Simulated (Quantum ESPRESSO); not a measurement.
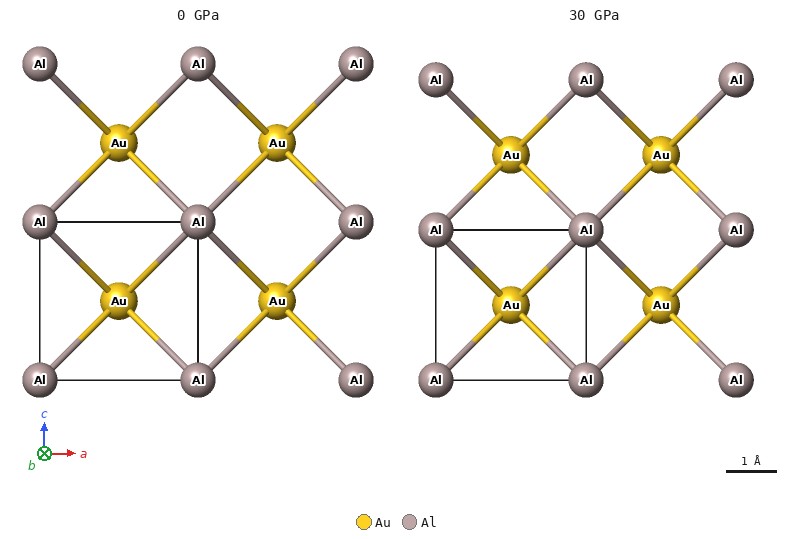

A crystal of AlAu (set up in Pm-3m), relaxed (cell and atoms) at several target pressures. The picture shows the first and the last member. A ball-and-stick model of the cell of the calculation, repeated 2 × 1 × 2 with one cell outlined, seen along the b axis.

Computed with Quantum ESPRESSO 7.5: PBEsol, GBRV 1.5 PBEsol. Set-up: plane-wave cutoff 707.5 eV; k-point mesh 8 × 8 × 8; occupations fermi-dirac; smearing width 0.05 eV; no spin polarisation.

```csv
pressure (GPa),volume (Å³/atom),a (Å)
0,15.992,3.174
2,15.752,3.158
5,15.430,3.137
10,?,?
20,14.257,3.055
30,13.703,3.015
```

Estimate the missing row from the others, and compare with the calculation.

Answer. Murnaghan's form V = V₀(1 + B′P/B₀)^(−1/B′), with V₀ = 15.992 Å³ from the row at zero pressure, fits the other rows with B₀ = 128 GPa and B′ = 5.09 (largest miss 0.003 Å³). At 10 GPa it gives 15.992 × (1 + 5.09 × 10/128)^(−1/5.09) = 14.974 Å³ per atom. The calculation gives 14.972 Å³/atom (a = 3.105 Å). The estimate is 0.002 Å³/atom too high. From the first member to the last: Al–Au 2.749 → 2.611 Å.

The whole series:

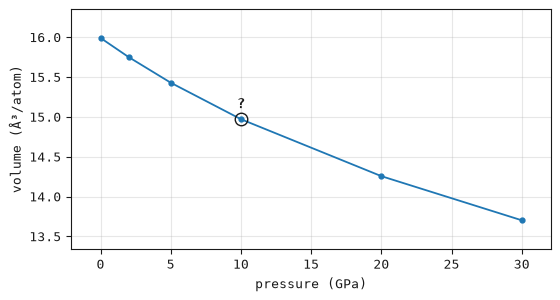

Whether another phase lies lower wasn't checked.

Time and hardware: 6 timed runs behind this (PBEsol cell relaxation; inputs of 2 atoms) took 38 to 43 s of wall time each (median 40 s), on 2 MPI ranks of Arm Neoverse V2. Launch command: `OMP_NUM_THREADS=1 mpirun -n 2 pw.x -nk 2 -in pw.in > pw.out`. The hosts were shared with other jobs, which can slow a run.
